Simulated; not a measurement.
# Single-point calculation, with input and output: HfO2 (part 2 of 2)

Continued. System: HfO2 (slab, 24 atoms in the cell). Method: DFT PBE+D3(BJ), scalar-relativistic, plane waves, PAW, no spin polarisation; cutoff 420 eV, 3×3×1 k-mesh, Gaussian smearing of 0.05 eV. The structure derives from an entry of the Crystallography Open Database. It belongs to a series of runs on one base structure; here: the slab at its places in the relaxed adsorbed structure.

Geometry of the input (Å; fractional positions):
```
5.1261  0.0000  0.0000
0.0000  5.2022  0.0000
0.0000  0.0000  28.6272
O  0.6348  0.2419  0.2795
O  0.5361  0.7581  0.2871
O  0.1832  0.3358  0.3122
Hf 0.8445  0.5424  0.3213
Hf 0.4119  0.0424  0.3366
O  0.0731  0.8358  0.3458
O  0.7203  0.2581  0.3709
O  0.6216  0.7419  0.3785
O  0.2687  0.1642  0.4036
Hf 0.9300  0.9576  0.4127
Hf 0.4973  0.4576  0.4280
O  0.1586  0.6642  0.4371
O  0.8038  0.2448  0.4645
O  0.7060  0.7601  0.4742
O  0.3477  0.3302  0.4962
Hf 0.0184  0.5410  0.5030
Hf 0.5867  0.0517  0.5196
O  0.2445  0.8311  0.5325
O  0.8774  0.2724  0.5551
O  0.7830  0.7636  0.5690
O  0.4144  0.1927  0.5878
Hf 0.1116  0.9585  0.5967
Hf 0.6343  0.4799  0.6091
O  0.3230  0.6896  0.6289
```

### Output, continued
```
  k-point 0: bands = ["-61.6060", "-61.4847", "-61.4352", "-61.3648", "-60.6928", "-60.4805", "-59.1404", "-58.6947", "-30.6238", "-30.4899", "-30.4300", "-30.3358", "-30.3149", "-30.2687", "-30.2360", "-30.2002", "-30.1435", "-30.0988", "-30.0696", "-30.0410", "-29.5315", "-29.4926", "-29.4376", "-29.2451", "-29.2223", "-29.1874", "-28.0394", "-27.8634", "-27.7726", "-27.5509", "-27.4388", "-27.4159", "-18.7320", "-18.0066", "-17.6572", "-17.4894", "-17.4169", "-17.2399", "-16.9855", "-16.8819",
      "-16.5722", "-16.5147", "-15.9707", "-15.8748", "-15.2187", "-14.1208", "-13.4616", "-13.3145", "-11.5258", "-11.5206", "-11.4843", "-11.4758", "-11.4617", "-11.4494", "-11.4386", "-11.4097", "-11.3977", "-11.3727", "-11.3648", "-11.3504", "-11.3346", "-11.3185", "-11.3129", "-11.3120", "-11.2963", "-11.2953", "-11.2893", "-11.2813", "-11.2781", "-11.2322", "-11.2287", "-11.2181", "-11.2109", "-11.2001", "-11.1926", "-11.1871", "-10.5792", "-10.5743", "-10.5691", "-10.5611",
      "-10.5575", "-10.5411", "-10.5371", "-10.3596", "-10.3542", "-10.3502", "-10.3441", "-10.3372", "-10.3291", "-10.3283", "-9.0868", "-9.0781", "-9.0544", "-9.0322", "-9.0184", "-8.9515", "-8.9439", "-8.5783", "-8.5752", "-8.5709", "-8.5559", "-8.5483", "-8.5279", "-8.5198", "-6.0716", "-5.8948", "-5.4575", "-5.1842", "-5.1137", "-4.9245", "-4.8788", "-4.7412", "-4.4339", "-4.2142", "-3.9499", "-3.8452", "-3.7681", "-3.6994", "-3.5599", "-3.4330",
      "-3.3910", "-3.3558", "-3.1848", "-3.1321", "-2.7308", "-2.6638", "-2.5537", "-2.5433", "-2.3413", "-2.2090", "-2.1607", "-2.0530", "-1.8953", "-1.7633", "-1.7043", "-1.6665", "-1.5634", "-1.4297", "-1.3044", "-1.1007", "-0.9595", "-0.7987", "-0.4493", "-0.2635", "-0.1021", "0.4161", "0.7409", "0.8948", "1.2438", "1.4958", "1.5701", "1.9886", "2.4684", "3.0401", "3.5825", "3.8311", "3.9411", "4.2755", "4.3388", "4.5403",
      "4.6192", "4.7697", "4.8927", "5.1320", "5.3379", "5.5812", "5.6436", "5.7217", "5.9614", "6.0073", "6.1067", "6.3086", "6.4313", "6.5982", "6.8294", "6.9005", "7.0847", "7.1238", "7.2595", "7.2933", "7.4996", "7.6628", "7.8408"]
  k-point 1: bands = ["-61.6060", "-61.4848", "-61.4350", "-61.3650", "-60.6927", "-60.4806", "-59.1404", "-58.6947", "-30.5711", "-30.4773", "-30.4235", "-30.3534", "-30.3094", "-30.2800", "-30.2294", "-30.1977", "-30.1457", "-30.1299", "-30.0845", "-30.0670", "-29.5128", "-29.4651", "-29.4291", "-29.2730", "-29.2308", "-29.2127", "-28.0342", "-27.8463", "-27.7528", "-27.5664", "-27.4473", "-27.4406", "-18.4080", "-17.8597", "-17.7260", "-17.5708", "-17.4498", "-17.3321", "-17.0711", "-16.8221",
      "-16.5983", "-16.4610", "-16.1455", "-15.8829", "-15.2086", "-14.0269", "-13.5827", "-13.3805", "-11.5258", "-11.5188", "-11.4828", "-11.4776", "-11.4623", "-11.4468", "-11.4398", "-11.4129", "-11.3934", "-11.3725", "-11.3662", "-11.3476", "-11.3338", "-11.3170", "-11.3118", "-11.3093", "-11.2999", "-11.2979", "-11.2899", "-11.2801", "-11.2779", "-11.2323", "-11.2280", "-11.2194", "-11.2138", "-11.2006", "-11.1946", "-11.1866", "-10.5774", "-10.5742", "-10.5708", "-10.5617",
      "-10.5577", "-10.5410", "-10.5361", "-10.3595", "-10.3540", "-10.3508", "-10.3460", "-10.3393", "-10.3281", "-10.3269", "-9.0858", "-9.0782", "-9.0545", "-9.0321", "-9.0179", "-8.9533", "-8.9458", "-8.5766", "-8.5745", "-8.5721", "-8.5592", "-8.5470", "-8.5278", "-8.5191", "-5.7607", "-5.6200", "-5.3749", "-5.2376", "-4.9903", "-4.8671", "-4.7739", "-4.5940", "-4.4422", "-4.3651", "-4.2023", "-3.8984", "-3.7581", "-3.6968", "-3.4612", "-3.3921",
      "-3.3226", "-3.2477", "-3.1025", "-3.0161", "-2.9009", "-2.7621", "-2.6694", "-2.5415", "-2.3817", "-2.2142", "-2.1755", "-2.1202", "-2.0065", "-1.9436", "-1.8025", "-1.7819", "-1.6615", "-1.5577", "-1.3861", "-1.1519", "-0.9792", "-0.6384", "-0.4374", "-0.2892", "0.0008", "0.3600", "0.5554", "0.8881", "1.2573", "1.4120", "1.8058", "1.8639", "2.2258", "2.8635", "3.3774", "3.9063", "4.1585", "4.2950", "4.3609", "4.6349",
      "4.8258", "4.9488", "5.1007", "5.2194", "5.2542", "5.4938", "5.6551", "5.8443", "5.9114", "6.0714", "6.2588", "6.4566", "6.5905", "6.6707", "6.7384", "6.9459", "7.0359", "7.2065", "7.3295", "7.4584", "7.5780", "7.6674", "7.7779"]
  k-point 2: bands = ["-61.6059", "-61.4848", "-61.4352", "-61.3649", "-60.6928", "-60.4805", "-59.1404", "-58.6947", "-30.5742", "-30.4874", "-30.4234", "-30.3484", "-30.3110", "-30.2756", "-30.2337", "-30.1940", "-30.1594", "-30.1160", "-30.0835", "-30.0687", "-29.5120", "-29.4649", "-29.4271", "-29.2736", "-29.2336", "-29.2100", "-28.0343", "-27.8466", "-27.7558", "-27.5647", "-27.4455", "-27.4399", "-18.4206", "-17.8514", "-17.6429", "-17.5970", "-17.4199", "-17.3486", "-17.0994", "-16.8438",
      "-16.5950", "-16.4637", "-16.0720", "-15.9111", "-15.2340", "-13.9916", "-13.6522", "-13.3204", "-11.5254", "-11.5189", "-11.4834", "-11.4785", "-11.4626", "-11.4489", "-11.4414", "-11.4120", "-11.3912", "-11.3716", "-11.3656", "-11.3466", "-11.3346", "-11.3174", "-11.3133", "-11.3110", "-11.2991", "-11.2958", "-11.2904", "-11.2827", "-11.2763", "-11.2323", "-11.2280", "-11.2195", "-11.2128", "-11.2026", "-11.1965", "-11.1827", "-10.5777", "-10.5746", "-10.5688", "-10.5653",
      "-10.5568", "-10.5413", "-10.5351", "-10.3602", "-10.3540", "-10.3504", "-10.3459", "-10.3393", "-10.3287", "-10.3256", "-9.0862", "-9.0787", "-9.0540", "-9.0328", "-9.0167", "-8.9537", "-8.9455", "-8.5766", "-8.5747", "-8.5715", "-8.5603", "-8.5477", "-8.5274", "-8.5186", "-5.9357", "-5.7816", "-5.4043", "-5.2588", "-5.1125", "-4.9878", "-4.8162", "-4.6703", "-4.4267", "-4.3338", "-4.1945", "-3.9199", "-3.7771", "-3.6771", "-3.5788", "-3.4028",
      "-3.2590", "-3.1499", "-3.0637", "-2.9615", "-2.8539", "-2.6960", "-2.5561", "-2.4840", "-2.4030", "-2.3275", "-2.1590", "-2.0574", "-1.9802", "-1.8967", "-1.7537", "-1.6307", "-1.5710", "-1.4757", "-1.3486", "-1.0164", "-0.7942", "-0.6950", "-0.5148", "-0.3272", "-0.1910", "0.4049", "0.5856", "0.9920", "1.3019", "1.5630", "1.8434", "1.9202", "2.4053", "3.0384", "3.2231", "3.5797", "3.6643", "4.1820", "4.2647", "4.5306",
      "4.6492", "4.9195", "5.0162", "5.1325", "5.3367", "5.6021", "5.7082", "5.8921", "6.0595", "6.1703", "6.2429", "6.4565", "6.5894", "6.6553", "6.7734", "6.8785", "7.0865", "7.2979", "7.3899", "7.5078", "7.6146", "7.6342", "7.7684"]
  k-point 4: bands = ["-61.6058", "-61.4848", "-61.4351", "-61.3650", "-60.6928", "-60.4806", "-59.1403", "-58.6948", "-30.6357", "-30.5011", "-30.3943", "-30.3502", "-30.3016", "-30.2728", "-30.2266", "-30.1936", "-30.1590", "-30.1183", "-30.0793", "-30.0416", "-29.5253", "-29.4856", "-29.4283", "-29.2662", "-29.2241", "-29.1898", "-28.0393", "-27.8665", "-27.7582", "-27.5478", "-27.4430", "-27.4304", "-18.3659", "-17.9380", "-17.7053", "-17.5877", "-17.4436", "-17.2706", "-17.1168", "-16.7997",
      "-16.5918", "-16.4719", "-16.0828", "-15.9402", "-15.2343", "-13.8762", "-13.7013", "-13.3784", "-11.5261", "-11.5210", "-11.4851", "-11.4763", "-11.4620", "-11.4484", "-11.4381", "-11.4088", "-11.3937", "-11.3720", "-11.3664", "-11.3523", "-11.3358", "-11.3187", "-11.3121", "-11.3097", "-11.3011", "-11.2972", "-11.2909", "-11.2812", "-11.2783", "-11.2321", "-11.2286", "-11.2197", "-11.2116", "-11.2072", "-11.1961", "-11.1867", "-10.5769", "-10.5746", "-10.5699", "-10.5638",
      "-10.5585", "-10.5411", "-10.5358", "-10.3598", "-10.3543", "-10.3512", "-10.3460", "-10.3409", "-10.3318", "-10.3278", "-9.0855", "-9.0786", "-9.0546", "-9.0323", "-9.0174", "-8.9531", "-8.9470", "-8.5771", "-8.5755", "-8.5722", "-8.5619", "-8.5501", "-8.5277", "-8.5179", "-5.6591", "-5.4223", "-5.2930", "-5.1665", "-5.0752", "-4.8435", "-4.6404", "-4.5761", "-4.4482", "-4.2569", "-3.8936", "-3.8466", "-3.7183", "-3.6584", "-3.6134", "-3.4666",
      "-3.3292", "-3.2191", "-3.1392", "-3.0523", "-2.9259", "-2.7253", "-2.6971", "-2.5791", "-2.4608", "-2.3213", "-2.2725", "-2.1810", "-2.0045", "-1.8846", "-1.8552", "-1.7769", "-1.6565", "-1.4983", "-1.4179", "-1.1989", "-1.0264", "-0.9093", "-0.6718", "-0.3026", "0.0832", "0.3720", "0.6169", "0.9269", "1.1755", "1.3725", "1.7989", "1.9680", "2.0089", "2.6926", "3.1023", "3.7072", "3.8891", "4.0349", "4.3649", "4.5957",
      "4.7230", "4.8757", "5.0627", "5.1728", "5.3588", "5.5355", "5.6352", "5.7943", "5.8821", "6.1018", "6.3544", "6.5000", "6.6208", "6.6609", "6.8225", "6.9376", "7.1851", "7.3071", "7.4615", "7.6446", "7.7128", "7.7630", "8.0129"]
```

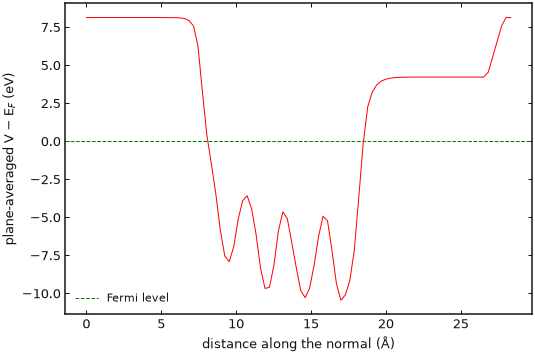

**Figure 1.** Plane average of the electrostatic potential energy of an electron across the cell, from the Fermi level. The vacuum level lies 4.22 eV above the Fermi level on the upper side and 8.13 eV on the lower.

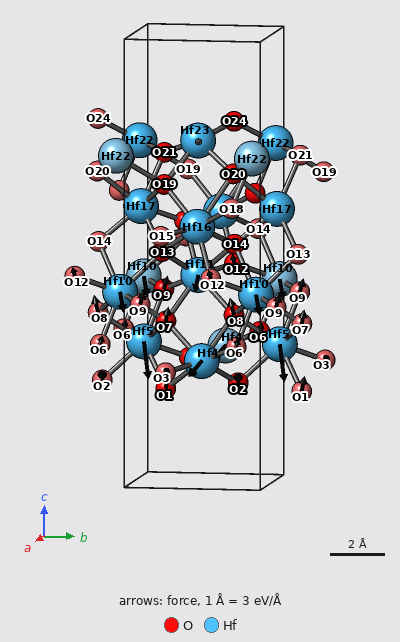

**Figure 2.** Forces on the atoms as black arrows (ball-and-stick view of the cell of the calculation, with the vacuum cut short, seen slightly off an axis; neighbours outside the cell are drawn fainter; atoms are numbered from 1 in the order of the input); the smallest are left out. The largest act on Hf5 (4.36 eV/Å); Hf4 (2.85 eV/Å); Hf10 (2.42 eV/Å); O8 (2.05 eV/Å), among others. The geometry is not a stationary point of this energy.

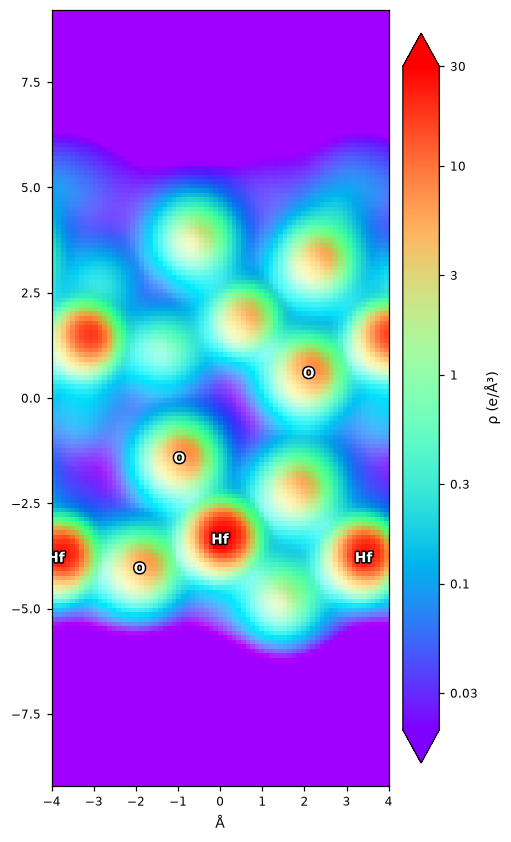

**Figure 3.** Valence charge density (pseudo) on the (110) plane of the calculation cell, a cut from vacuum to vacuum. The section cuts through O and Hf sites. Hf–O (2.06 Å): ρ is about 0.83 e/Å³ halfway. Hf–O (2.15 Å): ρ is about 0.63 e/Å³ halfway. The density dies away to nearly zero in the vacuum. The plotted fields are those of the smooth pseudo-waves, so they aren't physical inside the PAW spheres.

Cost: the PBE+D3(BJ) single point behind this (24 atoms in its input) took 17 s of wall time on 8 threads of Intel Xeon Platinum 8259CL (Skylake/Cascade Lake), with a peak memory of 3.2 GiB. The command was `dft run input.yaml --threads 8 --pin off --max-ram 20480MiB --backend cpu --events-out ev --progress --plain --runs-dir out`. The host was shared, and the program was a development build.
